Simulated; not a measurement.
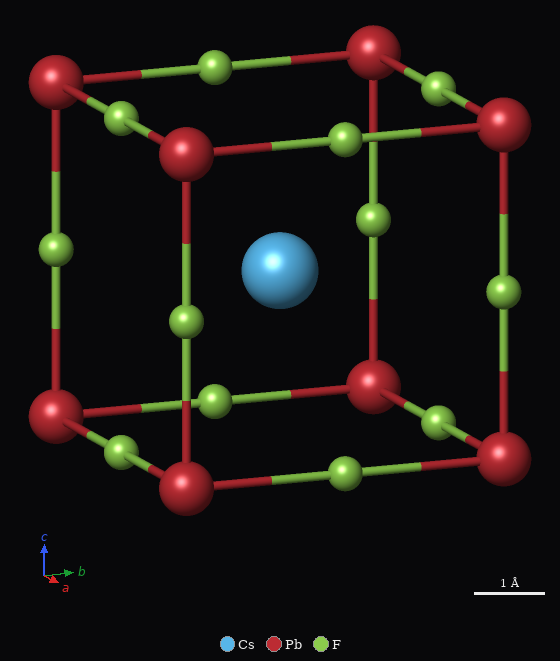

Lattice vibrations of crystalline CsPbF$_{3}$, space group Pm-3m (No. 221), at the zone centre. A ball-and-stick model of the cell of the calculation, seen slightly off an axis. Only the shorter bonds are drawn.

All numbers below come from an electronic-structure code, DFT PBE, scalar-relativistic, plane waves, PAW.

Input file:
```yaml
crystal:
  lattice:
    - [4.9053882206, 0.0, 0.0]
    - [0.0, 4.9053882206, 0.0]
    - [0.0, 0.0, 4.9053882206]
  atoms:
    - { symbol: Cs, position: [0.5, 0.5, 0.5] }
    - { symbol: Pb, position: [0.0, 0.0, 0.0] }
    - { symbol: F, position: [0.5, 0.0, 0.0] }
    - { symbol: F, position: [0.0, 0.5, 0.0] }
    - { symbol: F, position: [0.0, 0.0, 0.5] }
basis:
  ecutwfc: 420
kpoints:
  mp_grid: { grid: [6, 6, 6] }
hamiltonian:
  xc: pbe
scf:
  occupations: { method: gaussian, width: 0.05 }
output:
  eigenvalues: true
phonons:
  method: fd
  supercell: [1, 1, 1]
  amplitude: 0.02
  eigenvectors: true
  dielectric: false
```

Command:
```bash
dft run input.yaml --threads 2 --pin off --max-ram 5120MiB --backend cpu --events-out ev --progress --plain --runs-dir out
```

Frequencies are those without the non-analytic (LO–TO) term.

**Give the spectrum at this point.**

The calculation's cell holds 5 atoms, so there are 12 optical modes, in 4 levels. The optical modes span 3T₁u + T₂u. One level is unstable (imaginary frequency).

| level | symmetry | frequency (cm⁻¹) | activity |
| --- | --- | --- | --- |
| 1 | T₁u | 24i | infrared-active |
| 2 | T₂u | 47 | silent |
| 3 | T₁u | 67 | infrared-active |
| 4 | T₁u | 141 | infrared-active |

The displacement patterns (one member of each degenerate set):

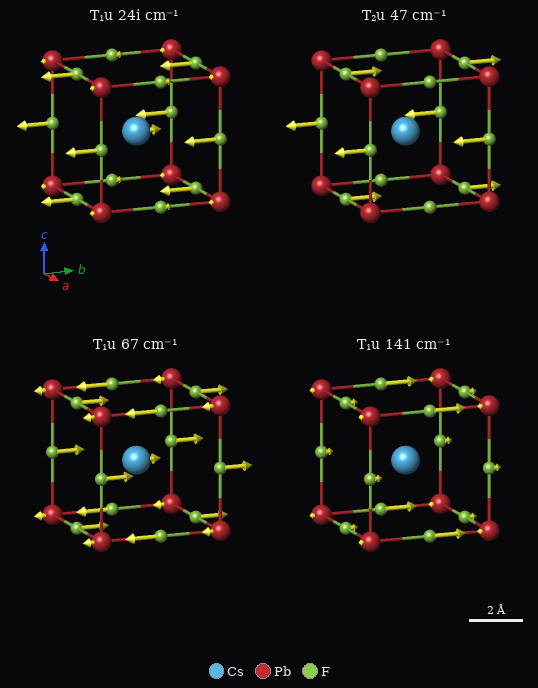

Timing: the PBE phonon run behind this took 25 s (wall time) on 2 threads of Arm Neoverse V1, with a peak memory of 0.49 GiB. The host was shared, so the time is rough. The program was a development build.
